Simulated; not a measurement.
RuSi: geometry relaxation

- system: RuSi (2 atoms in the cell)
- method: DFT PBE, scalar-relativistic, plane waves, PAW, no spin polarisation

The structure derives from a Materials Project entry. Figures and captions count atoms from 1; the log counts them from 0 in places.

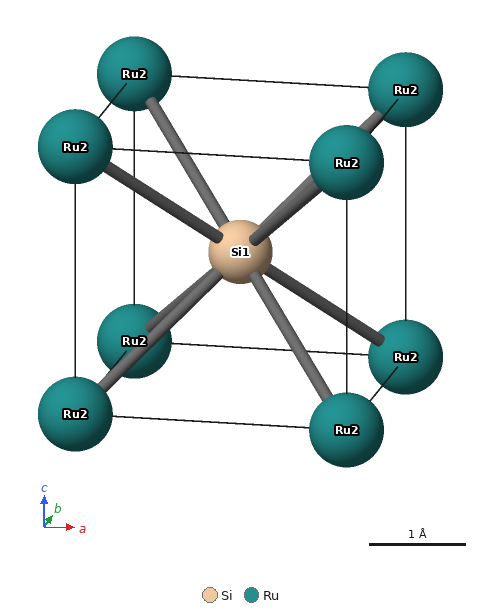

Figure 1. The starting structure (ball-and-stick view of the cell of the calculation, seen slightly off an axis; atoms are numbered from 1 in the order of the input).

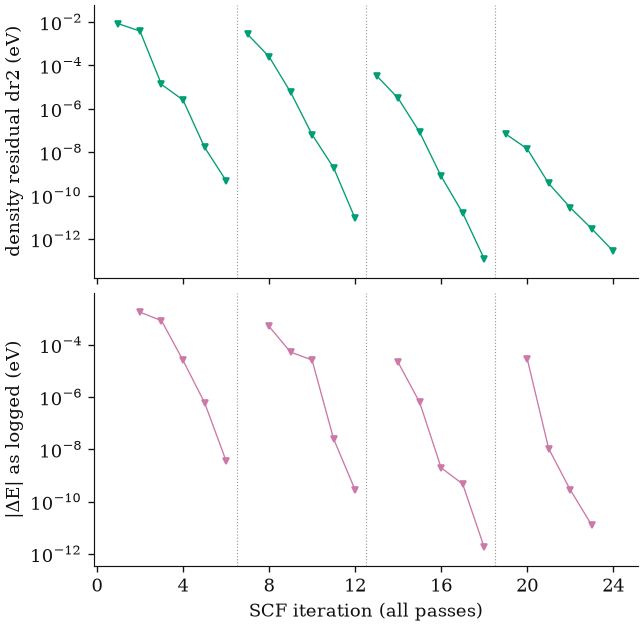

Figure 2. Convergence of the self-consistent field: density residual dr2 and size of the energy change against the SCF iteration. The dotted lines part the SCF passes of the relaxation: geometry steps, rejected trials and re-solves on a re-selected basis. The passes take 6, 6, 6 and 6 iterations.

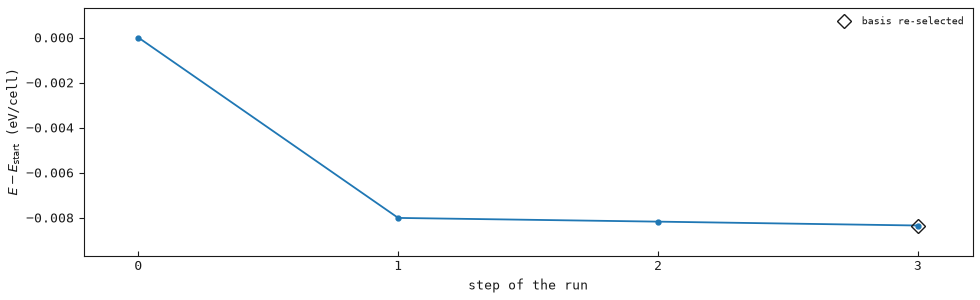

Figure 3. Progress of the relaxation, step by step (the first geometry is step 0 here and step 1 in the log).

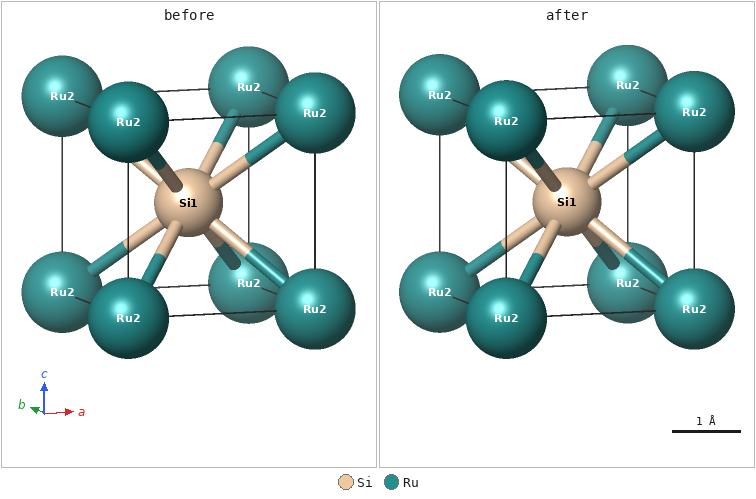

Figure 4. Before (left) and after (right) the relaxation, at one scale (ball-and-stick view of the cell of the calculation, seen slightly off an axis). After 2 geometry steps the energy has fallen by 8.2 meV per cell of the calculation. All forces vanish by symmetry, so only the cell relaxes. Pressure: 5.38 GPa at the start and −0.03 GPa at the end. The atoms keep their places relative to the cell (all moves are under 0.005 Å). The volume changes by +2.1 %, with a = b = c 2.916 → 2.936 Å (+0.7 %). Among the contacts that change: Si1–Ru2 2.525 → 2.543 Å. The space group stays Pm-3m (No. 221). A last SCF at the same geometry on a re-selected plane-wave basis shifts the energy by −0.2 meV per cell of the calculation. (Atoms are counted from 1 in the order of the input.)

The input that produced these results follows, with the program's output.

Input
```yaml
crystal:
  lattice:
    - [2.91612407, 0.0, 0.0]
    - [0.0, 2.91612407, 0.0]
    - [0.0, 0.0, 2.91612407]
  atoms:
    - { symbol: Si, position: [0.5, 0.5, 0.5] }
    - { symbol: Ru, position: [0.0, 0.0, 0.0] }
basis:
  ecutwfc: 420
kpoints:
  mp_grid: { grid: [14, 14, 14] }
hamiltonian:
  xc: pbe
scf:
  occupations: { method: gaussian, width: 0.1 }
output:
  forces: true
  stress: true
  eigenvalues: true
relax:
  adjacent_minimum: "off"
  f_tol: 0.005
  max_steps: 80
  cell: { stress_tol: 0.05 }
```

Command:
```bash
dft run input.yaml --threads 1 --pin off --max-ram 2560MiB --backend cpu --events-out ev --progress --plain --runs-dir out
```

What the program printed
```
Engine: dft, x86_64-unknown-linux-gnu
Pseudopotentials: kind: paw
Pseudopotential: Si, paw, valence charge 4, recommended cutoff 420 eV (normal), Si.paw
Pseudopotential: Ru, paw, valence charge 16, recommended cutoff 420 eV (normal), Ru.paw
Functional definition: PBE
  parameter kappa = 0.804
  parameter beta = 0.06672455060314922
  exchange = pbe_x(kappa = kappa, mu = beta*pi^2/3)
  correlation = pbe_c(beta = beta)
Crystal: 2 atoms, lattice volume = 24.798 Å³
Basis set: ecut = 420 eV, 461 PW (Γ), exchange–correlation on 40×40×40 points (8 copies of the dense FFT grid, shifted against one another)
Bands: 14, of which v1, the nominal top of the filled ones, is band 10 counted from 1 (9 counted from 0)
Symmetry: 48 space group operations
Space group: Pm-3m (ITA 221), of the structure as read, at distance tolerance 2.9e-5 Å
k-points: 120 of 2744
Non-local potential: Si, projectors of the file, l = 0: 2, l = 1: 2, l = 2: 2
Non-local potential: Ru, projectors of the file, l = 0: 3, l = 1: 2, l = 2: 2, l = 3: 1
PAW form: soft (Blöchl's): semilocal exchange-correlation on the pseudo side does not see the compensation charge
PAW one-centre angular grid: Si, 110 points (default); XC on 64 Gauss nodes
PAW one-centre angular grid: Ru, 590 points (default); XC on 64 Gauss nodes
Initial density: superposition of atomic densities (neutral atoms: chi_scale 0, normalization atom), corrected by the library's trained network
Initial wavefunctions: pseudopotential atomic-orbital guess
Functional: x = pbe(κ = 0.804, μ = 0.2195149727645171), c = pbe(β = 0.06672455060314922)
SCF iter   1: F=—  HF=-6515.745667 eV  |F-HF|=—  |Δ(HF+E_count)|=         —  Δρ=5.49e-3  dr2=8.36e-3  ethr=1.77e-3  ⟨swp⟩=5.1  Hψ=9208  notcnv=0
preconditioner: auto → none  [metal: Δε(μ)=0.065 eV  Ē_g=9.013 eV  σ=0.100 eV  W_gap=0.33  n_scr=6 (ndim 8)  ℏωp=25.8 eV  f_vac=0.000  D(μ)=0.31/eV (n_scr^D=0)  sad-step TF]
SCF iter   2: F=—  HF=-6515.743889 eV  |F-HF|=—  |Δ(HF+E_count)|=   1.78e-3  Δρ=3.51e-3  dr2=3.84e-3  ethr=4.18e-5  ⟨swp⟩=1.9  Hψ=2760  notcnv=0
SCF iter   3: F=—  HF=-6515.743045 eV  |F-HF|=—  |Δ(HF+E_count)|=   8.44e-4  Δρ=3.95e-4  dr2=1.34e-5  ethr=1.92e-5  ⟨swp⟩=2.2  Hψ=2223  notcnv=0
SCF iter   4: F=—  HF=-6515.743070 eV  |F-HF|=—  |Δ(HF+E_count)|=   2.55e-5  Δρ=1.15e-4  dr2=2.57e-6  ethr=6.70e-8  ⟨swp⟩=2.0  Hψ=2789  notcnv=0
iter 5 did not close the SCF: its close was put off for the readings that it lacked (scf_convergence_deferred on its scf_iter line)
SCF iter   5: F=-6515.743070 eV  HF=-6515.743070 eV  |F-HF|=1.01e-8  |Δ(HF+E_count)|=   6.22e-7  Δρ=1.27e-5  dr2=1.71e-8  ethr=1.29e-8  ⟨swp⟩=2.7  Hψ=2703  notcnv=0
SCF iter   6: F=-6515.743070 eV  HF=-6515.743070 eV  |F-HF|=1.06e-10  |Δ(HF+E_count)|=   3.70e-9  Δρ=2.99e-6  dr2=4.97e-10  ethr=8.56e-11  ⟨swp⟩=2.0  Hψ=5509  notcnv=0
SCF 1 converged in 6 iterations: F = -6515.743070 eV  dr2 = 4.97e-10
  greatest PAW one-centre occupation: 0.998 electrons in one spin orbital (limit 2), on the Ru atom at site 1 (counted from 0), in its partial waves of l = 0
relax step   1: F+E_penalty+E_count = -6515.74306967 eV  Δ(F+E_penalty+E_count) = +0.000e0 eV  max|allowed force component| = 3.944e-31 eV/Å  Δτ_max = 0.0000 Å  P = +5.384 GPa  Ω = 24.798 Å³  (6 SCF iters, dr2 threshold 1.00e-7 eV, accepted)
Crystal: 2 atoms, lattice volume = 25.373 Å³
Basis set: ecut = 420 eV, 485 PW (Γ), exchange–correlation on 40×40×40 points (8 copies of the dense FFT grid, shifted against one another)
Initial density: handed on by an earlier stage of this run
Initial wavefunctions: those handed on with the density
iter 1 solved again at ethr=1.25e-5 eV; its pass at ethr=3.10e-3 eV (dr2=2.50e-3 eV) is discarded
SCF iter   1: F=—  HF=-6515.751612 eV  |F-HF|=—  |Δ(HF+E_count)|=         —  Δρ=2.76e-3  dr2=2.75e-3  ethr=1.25e-5  ⟨swp⟩=2.0  Hψ=10694  notcnv=0
preconditioner: auto → none  [metal: Δε(μ)=0.075 eV  Ē_g=8.827 eV  σ=0.100 eV  W_gap=0.37  n_scr=6 (ndim 8)  ℏωp=25.5 eV  f_vac=0.000  D(μ)=0.29/eV (n_scr^D=0)]
SCF iter   2: F=—  HF=-6515.751106 eV  |F-HF|=—  |Δ(HF+E_count)|=   5.06e-4  Δρ=9.34e-4  dr2=2.55e-4  ethr=1.25e-5  ⟨swp⟩=1.4  Hψ=1895  notcnv=0
SCF iter   3: F=—  HF=-6515.751053 eV  |F-HF|=—  |Δ(HF+E_count)|=   5.29e-5  Δρ=1.72e-4  dr2=5.94e-6  ethr=1.28e-6  ⟨swp⟩=1.5  Hψ=1842  notcnv=0
SCF iter   4: F=—  HF=-6515.751079 eV  |F-HF|=—  |Δ(HF+E_count)|=   2.62e-5  Δρ=2.44e-5  dr2=6.57e-8  ethr=2.97e-8  ⟨swp⟩=2.3  Hψ=2334  notcnv=0
iter 5 did not close the SCF: its close was put off for the readings that it lacked (scf_convergence_deferred on its scf_iter line)
SCF iter   5: F=-6515.751079 eV  HF=-6515.751079 eV  |F-HF|=1.65e-9  |Δ(HF+E_count)|=   2.54e-8  Δρ=2.71e-6  dr2=1.95e-9  ethr=3.28e-10  ⟨swp⟩=2.4  Hψ=2725  notcnv=0
SCF iter   6: F=-6515.751079 eV  HF=-6515.751079 eV  |F-HF|=5.46e-12  |Δ(HF+E_count)|=  2.82e-10  Δρ=4.66e-7  dr2=8.94e-12  ethr=9.75e-12  ⟨swp⟩=1.3  Hψ=4403  notcnv=0
SCF 2 converged in 6 iterations: F = -6515.751079 eV  dr2 = 8.94e-12
relax step   2: F+E_penalty+E_count = -6515.75107892 eV  Δ(F+E_penalty+E_count) = -8.009e-3 eV  max|allowed force component| = 1.972e-31 eV/Å  Δτ_max = 0.0000 Å  P = -0.672 GPa  Ω = 25.373 Å³  energy of the carried Pulay correction = -2.081e-4 eV  (6 SCF iters, dr2 threshold 2.00e-7 eV, accepted)
Crystal: 2 atoms, lattice volume = 25.308 Å³
iter 1 solved again at ethr=1.69e-7 eV; its pass at ethr=3.10e-3 eV (dr2=3.38e-5 eV) is discarded
SCF iter   1: F=—  HF=-6515.751223 eV  |F-HF|=—  |Δ(HF+E_count)|=         —  Δρ=3.09e-4  dr2=3.40e-5  ethr=1.69e-7  ⟨swp⟩=2.1  Hψ=9466  notcnv=0
preconditioner: auto → none  [metal: Δε(μ)=0.071 eV  Ē_g=8.844 eV  σ=0.100 eV  W_gap=0.37  n_scr=6 (ndim 8)  ℏωp=25.6 eV  f_vac=0.000  D(μ)=0.31/eV (n_scr^D=0)]
SCF iter   2: F=—  HF=-6515.751245 eV  |F-HF|=—  |Δ(HF+E_count)|=   2.15e-5  Δρ=1.03e-4  dr2=3.09e-6  ethr=1.69e-7  ⟨swp⟩=1.3  Hψ=1841  notcnv=0
iter 3 did not close the SCF: its close was put off for the readings that it lacked (scf_convergence_deferred on its scf_iter line)
SCF iter   3: F=-6515.751244 eV  HF=-6515.751244 eV  |F-HF|=4.93e-8  |Δ(HF+E_count)|=   6.33e-7  Δρ=1.99e-5  dr2=8.47e-8  ethr=1.55e-8  ⟨swp⟩=1.5  Hψ=1824  notcnv=0
iter 4 did not close the SCF: its close was put off for the readings that it lacked (scf_convergence_deferred on its scf_iter line)
SCF iter   4: F=-6515.751244 eV  HF=-6515.751244 eV  |F-HF|=3.00e-11  |Δ(HF+E_count)|=   1.98e-9  Δρ=2.76e-6  dr2=7.83e-10  ethr=4.23e-10  ⟨swp⟩=2.4  Hψ=2293  notcnv=0
iter 5 did not close the SCF: its close was put off for the readings that it lacked (scf_convergence_deferred on its scf_iter line)
SCF iter   5: F=-6515.751244 eV  HF=-6515.751244 eV  |F-HF|=1.00e-11  |Δ(HF+E_count)|=  4.76e-10  Δρ=3.08e-7  dr2=1.61e-11  ethr=3.92e-12  ⟨swp⟩=2.1  Hψ=2785  notcnv=0
SCF iter   6: F=-6515.751244 eV  HF=-6515.751244 eV  |F-HF|=9.09e-13  |Δ(HF+E_count)|=  1.82e-12  Δρ=3.97e-8  dr2=1.24e-13  ethr=1.00e-12  ⟨swp⟩=1.0  Hψ=3840  notcnv=0
SCF 3 converged in 6 iterations: F = -6515.751244 eV  dr2 = 1.24e-13
relax step   3: F+E_penalty+E_count = -6515.75124422 eV  Δ(F+E_penalty+E_count) = -1.653e-4 eV  max|allowed force component| = 5.177e-31 eV/Å  Δτ_max = 0.0000 Å  P = -0.025 GPa  Ω = 25.308 Å³  energy of the carried Pulay correction = -1.847e-4 eV  (6 SCF iters, dr2 threshold 2.00e-7 eV, accepted)
Initial wavefunctions: pseudopotential atomic-orbital guess (no wavefunctions were taken with the density)
iter 1 solved again at ethr=1.01e-7 eV; its pass at ethr=3.10e-3 eV (dr2=2.02e-5 eV) is discarded
SCF iter   1: F=—  HF=-6515.751386 eV  |F-HF|=—  |Δ(HF+E_count)|=         —  Δρ=4.14e-5  dr2=6.98e-8  ethr=1.01e-7  ⟨swp⟩=3.0  Hψ=13509  notcnv=0
preconditioner: auto → none  [metal: Δε(μ)=0.072 eV  Ē_g=8.845 eV  σ=0.100 eV  W_gap=0.37  n_scr=6 (ndim 8)  ℏωp=25.6 eV  f_vac=0.000  D(μ)=0.30/eV (n_scr^D=0)]
SCF iter   2: F=—  HF=-6515.751416 eV  |F-HF|=—  |Δ(HF+E_count)|=   2.98e-5  Δρ=2.03e-5  dr2=1.45e-8  ethr=3.49e-10  ⟨swp⟩=2.5  Hψ=2903  notcnv=0
SCF iter   3: F=—  HF=-6515.751416 eV  |F-HF|=—  |Δ(HF+E_count)|=   1.07e-8  Δρ=2.50e-6  dr2=3.67e-10  ethr=7.24e-11  ⟨swp⟩=2.1  Hψ=2879  notcnv=0
SCF iter   4: F=—  HF=-6515.751416 eV  |F-HF|=—  |Δ(HF+E_count)|=  2.87e-10  Δρ=5.75e-7  dr2=2.83e-11  ethr=1.84e-12  ⟨swp⟩=2.6  Hψ=2883  notcnv=0
iter 5 did not close the SCF: its close was put off for the readings that it lacked (scf_convergence_deferred on its scf_iter line)
SCF iter   5: F=-6515.751416 eV  HF=-6515.751416 eV  |F-HF|=0.00e0  |Δ(HF+E_count)|=  1.27e-11  Δρ=1.32e-7  dr2=3.01e-12  ethr=1.00e-12  ⟨swp⟩=1.0  Hψ=1680  notcnv=0
SCF iter   6: F=-6515.751416 eV  HF=-6515.751416 eV  |F-HF|=0.00e0  |Δ(HF+E_count)|=    0.00e0  Δρ=4.03e-8  dr2=2.78e-13  ethr=1.00e-12  ⟨swp⟩=3.1  Hψ=6218  notcnv=0
SCF 4 converged in 6 iterations: F = -6515.751416 eV  dr2 = 2.78e-13
relax step   4: F+E_penalty+E_count = -6515.75141584 eV  Δ(F+E_penalty+E_count) = -1.716e-4 eV  max|allowed force component| = 4.191e-31 eV/Å  Δτ_max = 0.0000 Å  P = -0.028 GPa  Ω = 25.308 Å³  stress off target by 2.80e-2 GPa  SCF on the basis re-selected at this cell (its energy is not comparable with the rows above)  (6 SCF iters)
basis re-selected at this cell: Δ(F+E_penalty+E_count) = -1.716e-4 eV, ΔP = -0.003 GPa vs the last step (what re-selecting the basis moved, of the pressure what is left beyond the Pulay correction that the steps carried, after the strain that the cell walked since its last selection, with what the two solves' SCF thresholds leave and, on support functions, any second-order correction that the steps lacked; it is no measure of the basis error at this ecutwfc). This SCF's stress stands 2.80e-2 GPa from its target on what of the cell is left free (relax.cell.stress_tol is 5.00e-2 GPa) and its largest allowed force component is 4.19e-31 eV/Å (relax.f_tol is 5.00e-3 eV/Å): within both
SCF converged after 6 iterations
Free energy (F): -6515.751416 eV
Harris-Foulkes:  -6515.751416 eV  (|F-HF|=0.00e0)
Internal energy: -6515.749895 eV  (E = F + TS)
E sigma→0 (E₀):  -6515.750655 eV
Entropy (-TS):   -0.001521 eV (-0.761 meV/atom)
Fermi energy:    19.219707 eV
--- Per-component energies (eV) ---
  E_band       = -74.268502
  E_kinetic    = 562.092334
  E_local      = -1668.626614  (includes V_loc(G=0)·N_el)
  E_nonlocal   = 368.184886
  E_hartree    = 589.482088
  E_xc         = -248.639109
  E_vxc        = -289.958572  (∫ρ·V_xc dr)
  E_paw        = -3973.986629  (= ΣΔE_a)
  E_vpaw       = -224.924508  (= ΣTr[D̂ρ^β])
  E_aug_tail   = -0.000213  (compensation charges beyond the density's cutoff)
  E_ewald      = -2144.256638
  E_smearing   = -0.001521  (= −TS)
  E_closure    = -0.000000  (closes the sum)
  Σ components = -6515.751416   (vs F -6515.751416, Δ=0.00e0)
--- Forces (eV/Å), atoms counted from 1 ---
  atom   1  Si     0.00000000    -0.00000000     0.00000000
  atom   2  Ru    -0.00000000    -0.00000000    -0.00000000
  max |Σ_I F_I| component: 6.08e-31 eV/Å
--- Stress (GPa, compression-positive) ---
       -0.027999       0.000000      -0.000000
        0.000000      -0.027999      -0.000000
       -0.000000      -0.000000      -0.027999
  P = ⅓ Tr σ = -0.0280 GPa (-0.280 kbar)
--- Band table (eV; the first three rows and the last of 120) ---
  k-point 0: bands = ["-53.7092", "-23.6465", "-23.6465", "-23.6465", "6.1294", "14.1794", "14.1794", "18.2854", "18.2854", "18.2854", "21.7617", "21.7617", "21.7617", "28.4904"]
  k-point 1: bands = ["-53.7082", "-23.6597", "-23.6454", "-23.6454", "6.2271", "14.1866", "14.2196", "18.0756", "18.0756", "18.3007", "21.3949", "22.0426", "22.0426", "28.2487"]
  k-point 2: bands = ["-53.7054", "-23.6964", "-23.6422", "-23.6422", "6.5165", "14.1557", "14.3354", "17.5984", "17.5984", "18.3441", "20.6266", "22.7362", "22.7362", "27.6196"]
  k-point 119: bands = ["-53.6490", "-23.8410", "-23.8410", "-23.8410", "12.2134", "12.2134", "12.2134", "15.8881", "19.9281", "19.9281", "21.9614", "21.9614", "21.9614", "25.4516"]
--- Relaxed structure (3 steps of the walk, 3 accepted, 1 SCFs on fresh bases) ---
  F+E_penalty+E_count = -6515.75141584 eV   max|allowed force component| = 4.191e-31 eV/Å   (the final SCF, on the basis selected at the relaxed cell)
  cell:  # Å, volume = 25.3078 Å³
    - [2.9359697282346344, 2.5679065925163143e-34, -2.5679065925163143e-34]
    - [0.0, 2.9359697282346344, 5.135813185032629e-34]
    - [-2.5679065925163143e-34, 5.135813185032629e-34, 2.9359697282346344]
  atoms:
    - { symbol: Si, position: [0.5, 0.5, 0.5] }
    - { symbol: Ru, position: [9.906625531817151e-35, 2.751840425504759e-35, -2.2014723404038117e-35] }
```

Trajectory as extended XYZ (Å, eV, eV/Å), 4 frames, from step=1 to step=4
```
2
Lattice="2.9161 0.0000 0.0000 0.0000 2.9161 0.0000 0.0000 0.0000 2.9161" Properties=species:S:1:pos:R:3:forces:R:3 step=1 energy=-6515.74307 pressure_GPa=5.38
Si    1.4581    1.4581    1.4581    0.0000   0.0000   0.0000
Ru    0.0000    0.0000    0.0000    0.0000   0.0000   0.0000
2
Lattice="2.9385 0.0000 0.0000 0.0000 2.9385 0.0000 0.0000 0.0000 2.9385" Properties=species:S:1:pos:R:3:forces:R:3 step=2 energy=-6515.75108 pressure_GPa=-0.67
Si    1.4692    1.4692    1.4692    0.0000   0.0000   0.0000
Ru    0.0000    0.0000    0.0000    0.0000   0.0000   0.0000
2
Lattice="2.9360 0.0000 0.0000 0.0000 2.9360 0.0000 0.0000 0.0000 2.9360" Properties=species:S:1:pos:R:3:forces:R:3 step=3 energy=-6515.75124 pressure_GPa=-0.03
Si    1.4680    1.4680    1.4680    0.0000   0.0000   0.0000
Ru    0.0000    0.0000    0.0000    0.0000   0.0000   0.0000
2
Lattice="2.9360 0.0000 0.0000 0.0000 2.9360 0.0000 0.0000 0.0000 2.9360" Properties=species:S:1:pos:R:3:forces:R:3 step=4 energy=-6515.75142 pressure_GPa=-0.03
Si    1.4680    1.4680    1.4680    0.0000   0.0000   0.0000
Ru    0.0000    0.0000    0.0000    0.0000   0.0000   0.0000
```

Summary

```csv
quantity,value
outcome,converged
space group (tolerance 0.01 Å),Pm-3m (221)
electrons treated,20
free energy,−6515.7514 eV
Fermi energy,19.220 eV
gap on the k-point mesh,none (metallic)
pressure,−0.03 GPa
final volume,25.31 Å³
largest force (length of the vector) at the end,under 0.001 eV/Å
final cell,"a = 2.936 Å, b = 2.936 Å, c = 2.936 Å, α = 90.00°, β = 90.00°, γ = 90.00°"
hardware,"1 thread of Intel Xeon @ 2.90GHz (Ice Lake), 128 GiB of memory available, shared host"
wall time,13 s
peak memory,0.41 GiB
```
